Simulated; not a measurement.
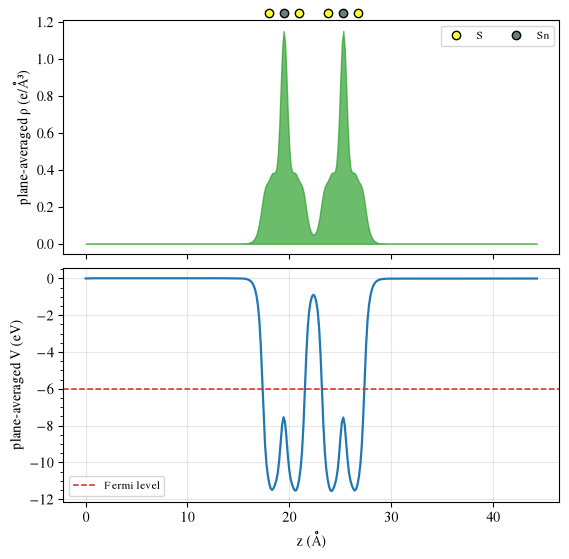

SnS2 (slab). Plane average of the electrostatic potential (local pseudopotential plus Hartree) felt by an electron and of the valence pseudo-density across the slab. Circles mark the heights of the atoms.

Level of theory: DFT PBE+D3(BJ), scalar-relativistic, plane waves, PAW.

In a PAW calculation such maps are meaningful between the atoms, not at the nuclei.

> How far above the Fermi level of the calculation is the vacuum level?

6.0 eV. The slab has a gap, so where the Fermi level lies in it, or at its edge, is a convention, and this isn't a work function in the metallic sense.

> What are the slab's thickness and the vacuum gap?

The outermost nuclei are 8.8 Å apart, in 6 atomic planes; the rest of the cell's height, 35.7 Å, is vacuum.

Run time: the PBE+D3(BJ) relaxation behind this (6 atoms in its input) took 2 min of wall time on 2 threads of Arm Neoverse V1, with a peak memory of 0.78 GiB. The host was shared, so the time is rough. The program was a development build.
